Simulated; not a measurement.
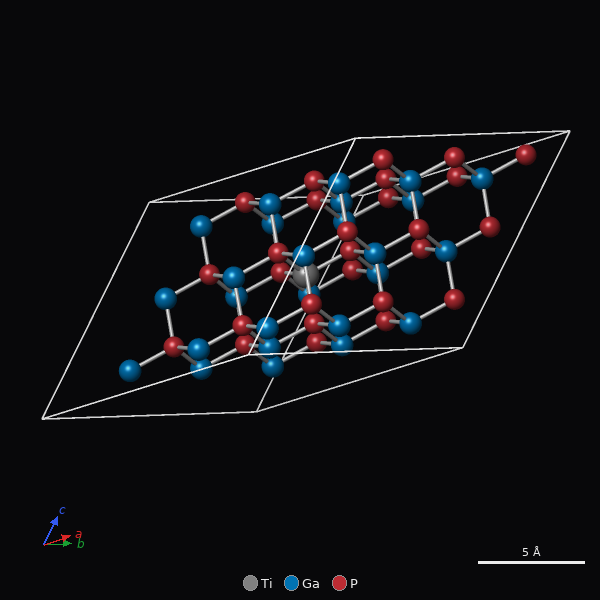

We look at a ball-and-stick model of the crystal from a general direction. Lines trace the edges of the supercell. The host is GaP, in a cell of 54 sites, and the cell carries a charge of +1.

What kind of defect was put in?

Answer. Titanium on a gallium site (a substitutional impurity). It is bonded to four P in a tetrahedral arrangement at about 2.4 Å.

Electronic-structure method: DFT PBE, scalar-relativistic, plane waves, PAW. Parameters: plane-wave cutoff 420 eV, 2×2×2 k-mesh, Gaussian smearing of 0.01 eV, collinear spins.

Is the defect spin-polarised?

Answer. No net moment.

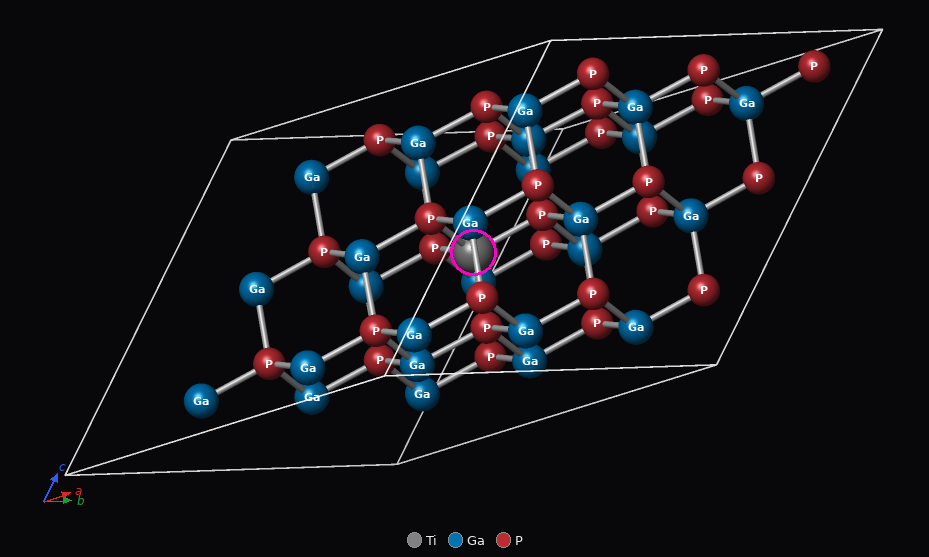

The same cell with a ring at the defect's site.

The atoms were relaxed in the host's cell with the program, DFT PBE, scalar-relativistic, plane waves, PAW.

The PBE relaxation behind this (54 atoms in its input) took 2 min of wall time on 8 threads of AMD EPYC 9R45 (Zen 5), with a peak memory of 13 GiB. The machine was shared, so the time is rough. The program was a development build.
